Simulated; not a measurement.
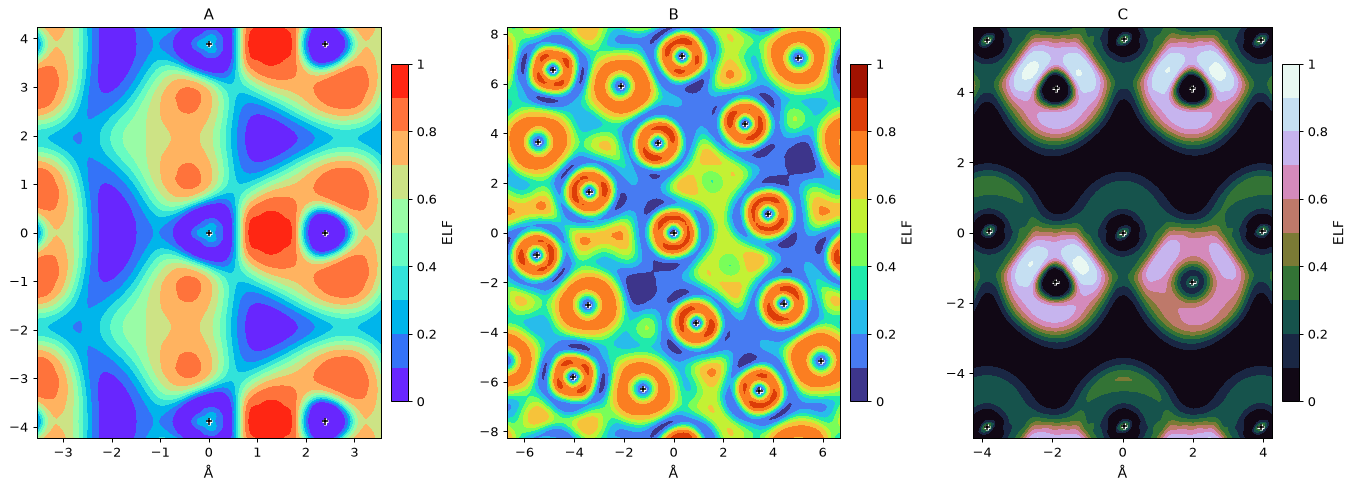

The ELF of 3 systems, each on a plane through atoms (crosses mark nuclei in the plane).

These are results of DFT PBE, scalar-relativistic, plane waves, PAW, not measurements.

System 1: Ga₈AsP₆ (cell with a defect), the (11̄0) plane of the calculation cell. Spin-polarised.

```
Ga As P
1.0
     0.00000    5.50512   -5.50512
     5.50512    5.50512    0.00000
     5.50512    0.00000   -5.50512
Ga As P
8 1 6
Cartesian
  8.2316 5.5311 -8.2297
  5.5368 8.2261 -2.7855
  8.2615 8.2615 -11.0067
  11.0064 11.0064 -11.0067
  5.5739 5.5739 -5.5052
  8.1890 8.1890 -5.5052
  5.5311 8.2316 -8.2297
  8.2261 5.5368 -2.7855
  4.1288 4.1288 -4.1345
  4.1261 6.8798 -6.8806
  6.8830 9.6367 -6.8806
  6.8798 4.1261 -6.8806
  9.6367 6.8830 -6.8806
  6.8814 6.8814 -9.6356
  9.6340 9.6340 -9.6269
```

System 2: AlP, the (11̄0) plane of the conventional cell. Space group P6₃mc; a structure from a database of computed crystals, not necessarily the ambient phase.

System 3: Zr₂Se, the (001) plane of the conventional cell. Space group Pnnm; a structure from a database of computed crystals, not necessarily the ambient phase; started from the database_58 prototype, which need not be the ambient phase.

**Which map belongs to which system?**

Panel A is system 2, AlP: the plane holds Al and P. Al–P (2.39 Å): the ELF peaks at about 0.95 between the atoms; a covalent bond. Panel B is system 3, Zr₂Se: the plane holds Zr and Se. Zr–Se (2.74 Å): the ELF is about 0.25 at the midpoint; no localised pair shows between them. Panel C is system 1, Ga₈AsP₆: the plane holds Ga, As and P. Ga–P (2.37 Å): the ELF peaks at about 0.90 in the valence shell of P, 0.8 Å from its nucleus, and is about 0.75 at the midpoint.

Wall-clock times: PBE relaxation (15 atoms), 38 s on 4 threads; PBE cell relaxation (2 runs, 4 to 36 atoms), 10 s to 18 min each on 2 to 8 threads. They ran on Arm Neoverse V1. Launch command of the longest: `dft run input.yaml --threads 8 --pin off --max-ram 20480MiB --backend cpu --events-out ev --progress --plain --runs-dir out`. Each time covers all that its run computed. The hosts were shared, and the program was a development build.
